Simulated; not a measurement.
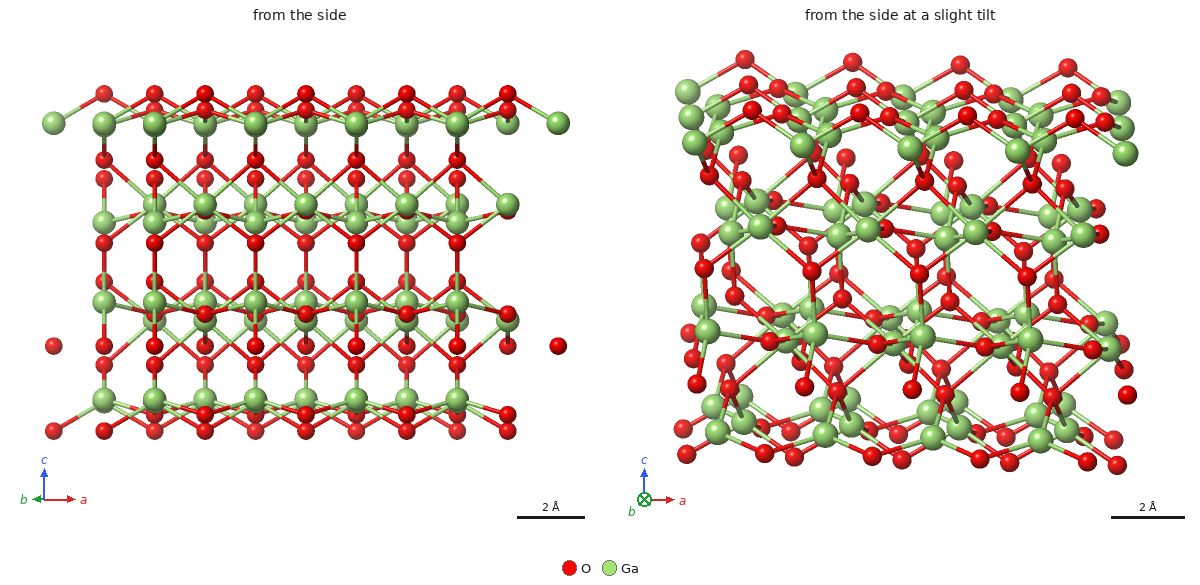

A ball-and-stick picture of a periodic slab, seen from the side and from the side at a slight tilt. The surface normal points up in side views; the vacuum is left out. 4×2 cells are drawn in the plane, with atoms at the edges repeated.

The cell holds 8 Ga, 12 O. The slab was cut from bulk Ga2O3 (C2/m).

Q: What is its extent along the surface normal?

A: About 10 Å from the lowest to the highest atom.

Q: Which crystal face is exposed?

A: (0 0 1).

Results below were computed with DFT PBEsol, scalar-relativistic, plane waves, PAW; the settings were a kinetic-energy cutoff of 420 eV, a 9×5×1 k-point grid, Gaussian smearing of 0.05 eV, no spin polarisation.

Q: How do the band edges align with the vacuum level on the upper side?

A: The valence edge lies 7.32 eV below it (ionisation potential) and the conduction edge 5.93 eV (electron affinity). These are Kohn-Sham band edges, only estimates of the true removal and addition energies, and on cut faces they can belong to dangling-bond states in place of the bulk bands.

Provenance: a structure based on an entry of the Crystallography Open Database, from which, or from its relaxed cell, a slab was cut. The atoms were relaxed in a fixed cell with DFT PBEsol, scalar-relativistic, plane waves, PAW.

Cost: the PBEsol relaxation behind this (20 atoms in its input) took 7.7 min on 2 threads of Intel Xeon 6975P-C (Granite Rapids), with a peak memory of 1.6 GiB. Launch command: `dft run input.yaml --threads 2 --pin off --max-ram 5120MiB --backend cpu --events-out ev --progress --plain --runs-dir out`. The host was shared, and the program was a development build.
